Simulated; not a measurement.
## Pt: geometry relaxation

System: Pt (P2₁/m, 4 atoms in the cell).
Method: DFT PBE, scalar-relativistic, plane waves, PAW, PAW set soft_1, no spin polarisation.

The structure derives from a Materials Project entry. Figures and captions count atoms from 1; the log counts them from 0 in places.

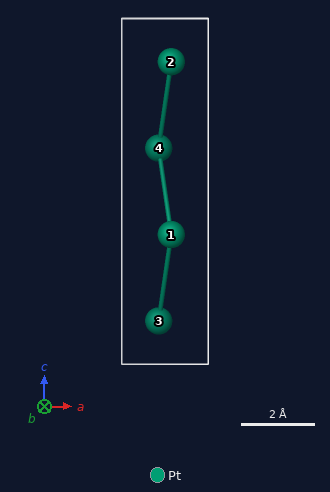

*The input geometry (ball-and-stick view of the cell of the calculation, along the b axis; atoms are numbered from 1 in the order of the input).*

Near neighbours in the crystal (not all of them lie inside the picture): Pt has 10 Pt at 2.76 to 2.80 Å.

Results in brief:

```json
{"quantity": "outcome", "value": "converged"}
{"quantity": "space group (tolerance 0.01 Å)", "value": "P2₁/m (11) → Cmcm (63)"}
{"quantity": "electrons treated", "value": "72"}
{"quantity": "free energy", "value": "−50098.8233 eV"}
{"quantity": "Fermi energy", "value": "22.037 eV"}
{"quantity": "gap on the k-point mesh", "value": "none (metallic)"}
{"quantity": "pressure", "value": "0.74 GPa"}
{"quantity": "final volume", "value": "63.01 Å³"}
{"quantity": "largest force (length of the vector) at the end", "value": "0.005 eV/Å"}
{"quantity": "final cell", "value": "a = 2.759 Å, b = 2.759 Å, c = 9.561 Å, α = 90.00°, β = 90.00°, γ = 120.00°"}
{"quantity": "hardware", "value": "4 threads of Arm Neoverse N1, 98 GiB of memory available, shared host"}
{"quantity": "wall time", "value": "2.2 min (CPU time 8.6 min)"}
{"quantity": "peak memory", "value": "1.3 GiB"}
```

Notes:

The program warns: the SCF threshold is looser than advised for the printed stress. Spin–orbit coupling is left out, which matters for Pt.

Input:
```yaml
crystal:
  lattice:
    - [2.7585277425, 0.0, 0.0]
    - [-1.3792638713, 2.3889551021, 0.0]
    - [0.0, 0.0, 9.5613355052]
  atoms:
    - { symbol: Pt, position: [0.572777606, 0.2811347801, 0.375] }
    - { symbol: Pt, position: [0.572777606, 0.2811347801, 0.875] }
    - { symbol: Pt, position: [0.427222394, 0.7188652199, 0.125] }
    - { symbol: Pt, position: [0.427222394, 0.7188652199, 0.625] }
basis:
  ecutwfc: 420
kpoints:
  mp_grid: { grid: [18, 18, 6] }
hamiltonian:
  xc: pbe
  pseudopotentials: { kind: paw, paw: { folder: soft_1 } }
scf:
  occupations: { method: gaussian, width: 0.15 }
output:
  forces: true
  stress: true
  eigenvalues: true
relax:
  adjacent_minimum: "off"
  f_tol: 0.01
  max_steps: 50
```

Launch command:
```bash
dft run input.yaml --threads 4 --pin off --max-ram 8192MiB --backend cpu --events-out ev --progress --plain --runs-dir out
```

What the program printed:
```
Warning: output.stress: scf.convergence.dr2_threshold = 1e-7 eV (the SCF's general default) is looser than the 4e-10 eV advised for a printed stress (1e-10 eV for each atom of the cell: 4). What an SCF threshold leaves in a stress goes as its square root, and in the free energy as the threshold itself, and one threshold admits the most on a small cell: of the crystals measured, under no hybrid functional and no lock of the moments, on runs that ended without the residual-converged pass, on stresses that held no estimate of that error, the worst erred by over 100 MPa in a component at 1e-7 eV an atom and by under 5 at 1e-10. Every solve of this run answers to scf.convergence.dr2_threshold, and the tensor of one is reported: a single SCF on the reported geometry and on this run's grids (its basis.xc_grid and basis.ecutrho_ratio typed), with scf.convergence.dr2_threshold at 4e-10 eV or tighter, prints it and tightens no other solve. Else set scf.convergence.dr2_threshold to 4e-10 eV or tighter. The threshold is an SCF's pass mark: one that does not reach it within its budget of iterations ends unconverged, or closes short of it on a stop that the run arms, and scf.convergence.dr2_threshold's page says what that costs each kind of run
Engine: dft, aarch64-unknown-linux-gnu
Pseudopotentials: kind: paw
Pseudopotential: Pt, paw, valence charge 18, recommended cutoff 420 eV (normal), [file]
Functional definition: PBE
  parameter kappa = 0.804
  parameter beta = 0.06672455060314922
  exchange = pbe_x(kappa = kappa, mu = beta*pi^2/3)
  correlation = pbe_c(beta = beta)
Crystal: 4 atoms, lattice volume = 63.009 Å³
Basis set: ecut = 420 eV, 1201 PW (Γ), exchange–correlation on 40×40×128 points (8 copies of the dense FFT grid, shifted against one another)
Bands: 44, of which v1, the nominal top of the filled ones, is band 36 counted from 1 (35 counted from 0)
Symmetry: 8 space group operations
Space group: P21/m (ITA 11), of the structure as read, at distance tolerance 4.0e-5 Å
k-points: 656 of 1944
Non-local potential: Pt, projectors of the file, l = 0: 3, l = 1: 2, l = 2: 2, l = 3: 1
PAW form: soft (Blöchl's): semilocal exchange-correlation on the pseudo side does not see the compensation charge
PAW one-centre angular grid: Pt, 590 points (default); XC on 64 Gauss nodes
Initial density: superposition of atomic densities (chi_scale 0.1, normalization cell)
Initial wavefunctions: pseudopotential atomic-orbital guess
Functional: x = pbe(κ = 0.804, μ = 0.2195149727645171), c = pbe(β = 0.06672455060314922)
SCF iter   1: F=—  HF=-50100.152795 eV  |F-HF|=—  |Δ(HF+E_count)|=         —  Δρ=8.82e-2  dr2=4.57e0  ethr=3.10e-3  ⟨swp⟩=5.4  Hψ=91566  notcnv=0  defer=24
preconditioner: auto → Kerker (q_TF=auto, 2.790 Å⁻¹)  [metal: Δε(μ)=0.001 eV  Ē_g=8.966 eV  σ=0.150 eV  W_gap=0.01  n_scr=26 (ndim 8)  ℏωp=29.6 eV  f_vac=0.000  D(μ)=5.14/eV (n_scr^D=64)]
SCF iter   2: F=—  HF=-50099.092434 eV  |F-HF|=—  |Δ(HF+E_count)|=    1.06e0  Δρ=4.61e-2  dr2=1.23e0  ethr=3.10e-3  ⟨swp⟩=2.8  Hψ=50074  notcnv=0  defer=1356
SCF iter   3: F=—  HF=-50098.741645 eV  |F-HF|=—  |Δ(HF+E_count)|=   3.51e-1  Δρ=6.64e-3  dr2=1.48e-2  ethr=1.71e-3  ⟨swp⟩=2.0  Hψ=43861  notcnv=0  defer=1356
SCF iter   4: F=—  HF=-50098.743267 eV  |F-HF|=—  |Δ(HF+E_count)|=   1.62e-3  Δρ=1.11e-3  dr2=7.62e-4  ethr=2.05e-5  ⟨swp⟩=1.6  Hψ=39453  notcnv=0  defer=1332
SCF iter   5: F=—  HF=-50098.743280 eV  |F-HF|=—  |Δ(HF+E_count)|=   1.37e-5  Δρ=3.54e-4  dr2=5.53e-5  ethr=1.06e-6  ⟨swp⟩=2.1  Hψ=40759  notcnv=0  defer=1332
SCF iter   6: F=-50098.743279 eV  HF=-50098.743279 eV  |F-HF|=1.61e-7  |Δ(HF+E_count)|=   1.73e-6  Δρ=5.42e-5  dr2=1.39e-6  ethr=3.47e-9  ⟨swp⟩=7.3  Hψ=131754  notcnv=0
SCF 1 converged in 6 iterations: F = -50098.743279 eV  dr2 = 1.39e-6
  greatest PAW one-centre occupation: 1.000 electrons in one spin orbital (limit 2), on the Pt atom at site 3 (counted from 0), in its partial waves of l = 0
relax step   1: F+E_penalty+E_count = -50098.74327877 eV  Δ(F+E_penalty+E_count) = +0.000e0 eV  max|allowed force component| = 1.958e-1 eV/Å  Δτ_max = 0.0000 Å  (6 SCF iters, dr2 threshold 2.50e-6 eV, accepted)
Initial density: handed on by an earlier stage of this run
Initial wavefunctions: those handed on with the density
iter 1 solved again at ethr=1.87e-4 eV; its pass at ethr=3.10e-3 eV (dr2=1.35e-1 eV) is discarded
SCF iter   1: F=—  HF=-50098.849886 eV  |F-HF|=—  |Δ(HF+E_count)|=         —  Δρ=2.30e-2  dr2=1.37e-1  ethr=1.87e-4  ⟨swp⟩=1.0  Hψ=110423  notcnv=0  defer=667
preconditioner: auto → Kerker (q_TF=auto, 2.790 Å⁻¹)  [metal: Δε(μ)=0.002 eV  Ē_g=9.101 eV  σ=0.150 eV  W_gap=0.01  n_scr=26 (ndim 8)  ℏωp=29.6 eV  f_vac=0.000  D(μ)=4.94/eV (n_scr^D=64)]
SCF iter   2: F=—  HF=-50098.825979 eV  |F-HF|=—  |Δ(HF+E_count)|=   2.39e-2  Δρ=1.32e-2  dr2=4.96e-2  ethr=1.87e-4  ⟨swp⟩=1.0  Hψ=27501  notcnv=0  defer=668
SCF iter   3: F=—  HF=-50098.812732 eV  |F-HF|=—  |Δ(HF+E_count)|=   1.32e-2  Δρ=9.56e-4  dr2=1.89e-4  ethr=6.89e-5  ⟨swp⟩=2.0  Hψ=40495  notcnv=0  defer=677
SCF iter   4: F=—  HF=-50098.812763 eV  |F-HF|=—  |Δ(HF+E_count)|=   3.11e-5  Δρ=1.65e-4  dr2=1.04e-5  ethr=2.62e-7  ⟨swp⟩=2.4  Hψ=50318  notcnv=0  defer=735
iter 5 did not close the SCF: its close was put off for the readings that it lacked (scf_convergence_deferred on its scf_iter line)
SCF iter   5: F=-50098.812765 eV  HF=-50098.812765 eV  |F-HF|=1.02e-7  |Δ(HF+E_count)|=   2.08e-6  Δρ=3.23e-5  dr2=3.97e-7  ethr=1.45e-8  ⟨swp⟩=2.8  Hψ=42943  notcnv=0  defer=739
SCF iter   6: F=-50098.812765 eV  HF=-50098.812765 eV  |F-HF|=2.53e-9  |Δ(HF+E_count)|=   1.18e-7  Δρ=6.15e-6  dr2=1.61e-8  ethr=5.52e-10  ⟨swp⟩=6.5  Hψ=94951  notcnv=0
SCF 2 converged in 6 iterations: F = -50098.812765 eV  dr2 = 1.61e-8
relax step   2: F+E_penalty+E_count = -50098.81276520 eV  Δ(F+E_penalty+E_count) = -6.949e-2 eV  max|allowed force component| = 6.507e-2 eV/Å  Δτ_max = 0.1159 Å  (6 SCF iters, dr2 threshold 2.40e-6 eV, accepted)
SCF iter   1: F=—  HF=-50098.832510 eV  |F-HF|=—  |Δ(HF+E_count)|=         —  Δρ=1.17e-2  dr2=3.46e-2  ethr=4.49e-4  ⟨swp⟩=3.8  Hψ=67001  notcnv=1  defer=1239
preconditioner: auto → Kerker (q_TF=auto, 2.790 Å⁻¹)  [metal: Δε(μ)=0.003 eV  Ē_g=9.108 eV  σ=0.150 eV  W_gap=0.01  n_scr=26 (ndim 8)  ℏωp=29.6 eV  f_vac=0.000  D(μ)=4.83/eV (n_scr^D=64)]
SCF iter   2: F=—  HF=-50098.826748 eV  |F-HF|=—  |Δ(HF+E_count)|=   5.76e-3  Δρ=6.79e-3  dr2=1.30e-2  ethr=4.81e-5  ⟨swp⟩=1.0  Hψ=34114  notcnv=0  defer=1237
SCF iter   3: F=—  HF=-50098.823336 eV  |F-HF|=—  |Δ(HF+E_count)|=   3.41e-3  Δρ=6.89e-4  dr2=1.75e-4  ethr=1.80e-5  ⟨swp⟩=2.0  Hψ=40528  notcnv=0  defer=1237
SCF iter   4: F=—  HF=-50098.823260 eV  |F-HF|=—  |Δ(HF+E_count)|=   7.60e-5  Δρ=3.09e-4  dr2=2.80e-5  ethr=2.43e-7  ⟨swp⟩=2.5  Hψ=49663  notcnv=0  defer=1237
SCF iter   5: F=—  HF=-50098.823263 eV  |F-HF|=—  |Δ(HF+E_count)|=   3.39e-6  Δρ=3.65e-5  dr2=4.46e-7  ethr=3.88e-8  ⟨swp⟩=2.0  Hψ=39758  notcnv=0  defer=1237
SCF iter   6: F=-50098.823263 eV  HF=-50098.823263 eV  |F-HF|=1.23e-8  |Δ(HF+E_count)|=   1.26e-7  Δρ=8.12e-6  dr2=3.35e-8  ethr=3.68e-10  ⟨swp⟩=8.1  Hψ=100835  notcnv=0
SCF 3 converged in 6 iterations: F = -50098.823263 eV  dr2 = 3.35e-8
relax step   3: F+E_penalty+E_count = -50098.82326311 eV  Δ(F+E_penalty+E_count) = -1.050e-2 eV  max|allowed force component| = 4.361e-3 eV/Å  Δτ_max = 0.0562 Å  (6 SCF iters, dr2 threshold 2.65e-7 eV, accepted)
iter 1 solved again at ethr=4.53e-11 eV; its pass at ethr=3.10e-3 eV (dr2=3.26e-8 eV) is discarded
SCF iter   1: F=—  HF=-50098.823326 eV  |F-HF|=—  |Δ(HF+E_count)|=         —  Δρ=8.01e-6  dr2=3.25e-8  ethr=4.53e-11  ⟨swp⟩=1.0  Hψ=73491  notcnv=0
preconditioner: auto → Kerker (q_TF=auto, 2.790 Å⁻¹)  [metal: Δε(μ)=0.000 eV  Ē_g=9.110 eV  σ=0.150 eV  W_gap=0.00  n_scr=26 (ndim 8)  ℏωp=29.6 eV  f_vac=0.000  D(μ)=4.83/eV (n_scr^D=64)]
iter 2 did not close the SCF: its close was put off for the readings that it lacked (scf_convergence_deferred on its scf_iter line)
SCF iter   2: F=-50098.823263 eV  HF=-50098.823263 eV  |F-HF|=2.27e-9  |Δ(HF+E_count)|=   6.30e-5  Δρ=4.74e-6  dr2=1.13e-8  ethr=4.52e-11  ⟨swp⟩=2.1  Hψ=40432  notcnv=0
iter 3 did not close the SCF: its close was put off for the readings that it lacked (scf_convergence_deferred on its scf_iter line)
SCF iter   3: F=-50098.823263 eV  HF=-50098.823263 eV  |F-HF|=7.28e-12  |Δ(HF+E_count)|=  4.22e-10  Δρ=1.04e-6  dr2=4.89e-10  ethr=1.58e-11  ⟨swp⟩=2.0  Hψ=40457  notcnv=0
iter 4 did not close the SCF: its close was put off for the readings that it lacked (scf_convergence_deferred on its scf_iter line)
SCF iter   4: F=-50098.823263 eV  HF=-50098.823263 eV  |F-HF|=1.46e-11  |Δ(HF+E_count)|=  4.37e-11  Δρ=2.67e-7  dr2=3.09e-11  ethr=1.00e-12  ⟨swp⟩=2.0  Hψ=41084  notcnv=0
iter 5 did not close the SCF: its close was put off for the readings that it lacked (scf_convergence_deferred on its scf_iter line)
SCF iter   5: F=-50098.823263 eV  HF=-50098.823263 eV  |F-HF|=3.64e-11  |Δ(HF+E_count)|=  2.18e-11  Δρ=5.27e-8  dr2=1.20e-12  ethr=1.00e-12  ⟨swp⟩=1.0  Hψ=27501  notcnv=0
SCF iter   6: F=-50098.823263 eV  HF=-50098.823263 eV  |F-HF|=7.28e-12  |Δ(HF+E_count)|=  7.28e-12  Δρ=1.34e-8  dr2=8.27e-14  ethr=1.00e-12  ⟨swp⟩=1.0  Hψ=58989  notcnv=0
SCF 4 converged in 6 iterations: F = -50098.823263 eV  dr2 = 8.27e-14
relax step   4: F+E_penalty+E_count = -50098.82326312 eV  Δ(F+E_penalty+E_count) = -1.043e-8 eV  max|allowed force component| = 4.326e-3 eV/Å  Δτ_max = 0.0000 Å  (6 SCF iters, accepted)
```

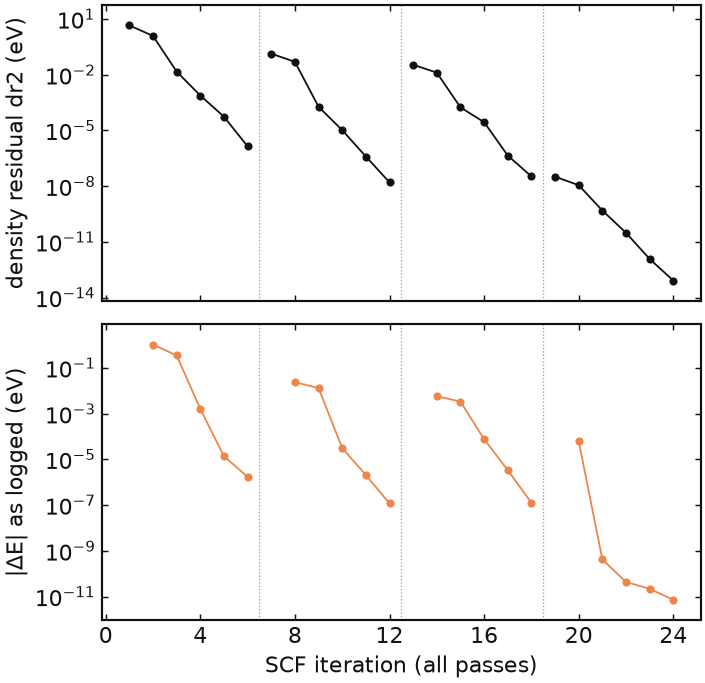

*Convergence of the self-consistent field: density residual dr2 and size of the energy change against the SCF iteration. The dotted lines part the SCF passes of the relaxation: geometry steps, rejected trials and re-solves on a re-selected basis.*

The passes take 6, 6, 6 and 6 iterations.

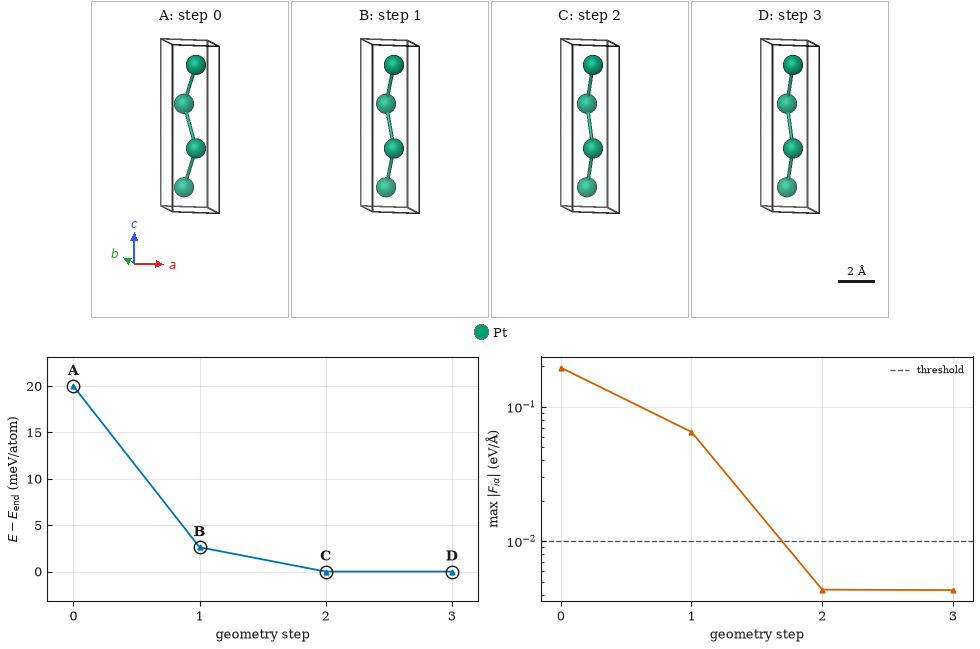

*Frames of the relaxation (ball-and-stick view of the cell of the calculation, seen slightly off an axis) above the curves, on which the letters mark them (the first geometry is step 0 here and step 1 in the log).*

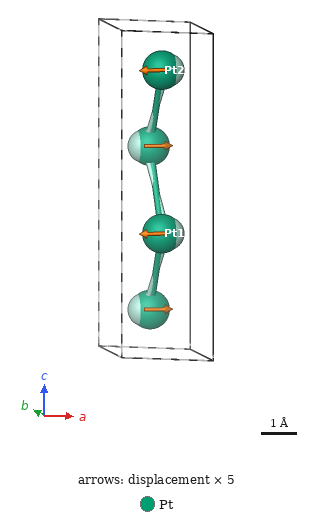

*Start (faint) and end (solid) with the displacements as orange arrows, magnified 5 times (ball-and-stick view of the cell of the calculation, seen slightly off an axis).*

Over 3 geometry steps the energy falls by 20.0 meV per atom. The largest force component goes from 0.2 to 0.0043 eV/Å. The largest moves, 0.17 Å, are those of Pt1, Pt2, Pt3 and Pt4. The lattice vectors keep their values. Among the contacts that change: Pt1–Pt3 2.796 → 2.760 Å. The space group (tolerance 0.01 Å) goes from P2_1/m (No. 11) to Cmcm (No. 63). (Atoms are counted from 1 in the order of the input.)

```
SCF converged after 6 iterations
Free energy (F): -50098.823263 eV
Harris-Foulkes:  -50098.823263 eV  (|F-HF|=7.28e-12)
Internal energy: -50098.768891 eV  (E = F + TS)
E sigma→0 (E₀):  -50098.796077 eV
Entropy (-TS):   -0.054372 eV (-13.593 meV/atom)
Fermi energy:    22.037262 eV
--- Per-component energies (eV) ---
  E_band       = -598.086720
  E_kinetic    = 2384.892434
  E_local      = -5959.815787  (includes V_loc(G=0)·N_el)
  E_nonlocal   = 814.671921
  E_hartree    = 2258.230881
  E_xc         = -928.577956
  E_vxc        = -1084.541029  (∫ρ·V_xc dr)
  E_paw        = -37935.062395  (= ΣΔE_a)
  E_vpaw       = -1269.760611  (= ΣTr[D̂ρ^β])
  E_aug_tail   = 0.004593  (compensation charges beyond the density's cutoff)
  E_ewald      = -10733.112582
  E_smearing   = -0.054372  (= −TS)
  E_closure    = 0.000000  (closes the sum)
  Σ components = -50098.823263   (vs F -50098.823263, Δ=0.00e0)
--- Forces (eV/Å), atoms counted from 1 ---
  atom   1  Pt    -0.00432647    -0.00276791     0.00000000
  atom   2  Pt    -0.00432647    -0.00276791     0.00000000
  atom   3  Pt     0.00432647     0.00276791    -0.00000000
  atom   4  Pt     0.00432647     0.00276791    -0.00000000
  max |Σ_I F_I| component: 8.67e-19 eV/Å
--- Stress (GPa, compression-positive) ---
        0.998386       1.389735      -0.000000
        1.389735      -0.606372       0.000000
       -0.000000       0.000000       1.823945
  P = ⅓ Tr σ = 0.7387 GPa (7.387 kbar)
--- Band table (eV; the first three rows and the last of 656) ---
  k-point 0: bands = ["-76.3963", "-76.3841", "-76.3841", "-76.3719", "-30.6886", "-30.4917", "-30.4917", "-30.4878", "-30.4429", "-30.4429", "-30.3976", "-30.2960", "-30.2903", "-30.2830", "-30.2830", "-30.2699", "12.3150", "14.0701", "14.0701", "14.9591", "17.3669", "17.9789", "17.9789", "18.4322", "18.7619", "18.7619", "18.8256", "18.8256", "18.9685", "19.1032", "19.2534", "19.2662", "20.5868", "20.7369", "20.7369", "21.0679", "21.0679", "21.3410", "21.6379", "22.6315", "27.0489", "33.9274", "33.9274", "36.9219"]
  k-point 1: bands = ["-76.3959", "-76.3873", "-76.3810", "-76.3723", "-30.6820", "-30.5431", "-30.4863", "-30.4546", "-30.4400", "-30.4312", "-30.3992", "-30.2973", "-30.2956", "-30.2863", "-30.2796", "-30.2704", "12.3760", "13.6424", "14.4378", "14.9523", "17.3826", "17.7627", "18.2884", "18.4451", "18.7208", "18.7632", "18.8455", "18.9328", "18.9481", "19.0779", "19.2382", "19.3116", "20.3259", "20.6020", "20.9360", "21.0701", "21.1749", "21.2056", "21.6166", "22.5560", "27.4177", "32.4716", "35.2881", "36.9739"]
  k-point 2: bands = ["-76.3947", "-76.3902", "-76.3780", "-76.3736", "-30.6625", "-30.5907", "-30.4818", "-30.4654", "-30.4203", "-30.4037", "-30.3916", "-30.3176", "-30.2943", "-30.2895", "-30.2764", "-30.2717", "12.5554", "13.2162", "14.6995", "14.9241", "17.4292", "17.6136", "18.4832", "18.6095", "18.6250", "18.8226", "18.8880", "19.0088", "19.0348", "19.1212", "19.1938", "19.4467", "19.9637", "20.4321", "20.6470", "20.8180", "21.3397", "21.5551", "21.6116", "22.3403", "28.3555", "31.0067", "36.4268", "37.1262"]
  k-point 655: bands = ["-76.3603", "-76.3603", "-76.3603", "-76.3603", "-30.8145", "-30.8145", "-30.8142", "-30.8142", "-30.4360", "-30.4360", "-30.4359", "-30.4359", "-30.3914", "-30.3914", "-30.3911", "-30.3911", "15.6515", "15.6515", "15.6575", "15.6575", "16.6662", "16.6662", "16.6708", "16.6708", "19.9198", "19.9198", "19.9307", "19.9307", "20.7288", "20.7288", "20.7506", "20.7506", "22.4301", "22.4301", "22.4340", "22.4340", "24.4336", "24.4336", "24.4489", "24.4489", "29.5516", "29.5516", "29.5537", "29.5537"]
--- Relaxed structure (4 steps of the walk, 4 accepted, 0 SCFs on fresh bases) ---
  F+E_penalty+E_count = -50098.82326312 eV   max|allowed force component| = 4.326e-3 eV/Å
  atoms:
    - { symbol: Pt, position: [0.5014684543838721, 0.2507489085663831, 0.375] }
    - { symbol: Pt, position: [0.5014684543838721, 0.2507489085663831, 0.8749999999999999] }
    - { symbol: Pt, position: [0.498531545616128, 0.7492510914336169, 0.125] }
    - { symbol: Pt, position: [0.498531545616128, 0.7492510914336169, 0.625] }
```

Trajectory as extended XYZ (Å, eV, eV/Å), 4 frames, from step=1 to step=4:
```
4
Lattice="2.7585 0.0000 0.0000 -1.3793 2.3890 0.0000 0.0000 0.0000 9.5613" Properties=species:S:1:pos:R:3:forces:R:3 step=1 energy=-50098.74328
Pt    1.1923    0.6716    3.5855   -0.1958  -0.0364   0.0000
Pt    1.1923    0.6716    8.3662   -0.1958  -0.0364   0.0000
Pt    0.1870    1.7173    1.1952    0.1958   0.0364   0.0000
Pt    0.1870    1.7173    5.9758    0.1958   0.0364   0.0000
4
Lattice="2.7585 0.0000 0.0000 -1.3793 2.3890 0.0000 0.0000 0.0000 9.5613" Properties=species:S:1:pos:R:3:forces:R:3 step=2 energy=-50098.81277
Pt    1.0838    0.6310    3.5855   -0.0612  -0.0651   0.0000
Pt    1.0838    0.6310    8.3662   -0.0612  -0.0651   0.0000
Pt    0.2955    1.7580    1.1952    0.0612   0.0651   0.0000
Pt    0.2955    1.7580    5.9758    0.0612   0.0651   0.0000
4
Lattice="2.7585 0.0000 0.0000 -1.3793 2.3890 0.0000 0.0000 0.0000 9.5613" Properties=species:S:1:pos:R:3:forces:R:3 step=3 energy=-50098.82326
Pt    1.0375    0.5990    3.5855   -0.0044  -0.0028   0.0000
Pt    1.0375    0.5990    8.3662   -0.0044  -0.0028   0.0000
Pt    0.3418    1.7899    1.1952    0.0044   0.0028   0.0000
Pt    0.3418    1.7899    5.9758    0.0044   0.0028   0.0000
4
Lattice="2.7585 0.0000 0.0000 -1.3793 2.3890 0.0000 0.0000 0.0000 9.5613" Properties=species:S:1:pos:R:3:forces:R:3 step=4 energy=-50098.82326
Pt    1.0375    0.5990    3.5855   -0.0043  -0.0028   0.0000
Pt    1.0375    0.5990    8.3662   -0.0043  -0.0028   0.0000
Pt    0.3418    1.7899    1.1952    0.0043   0.0028   0.0000
Pt    0.3418    1.7899    5.9758    0.0043   0.0028   0.0000
```
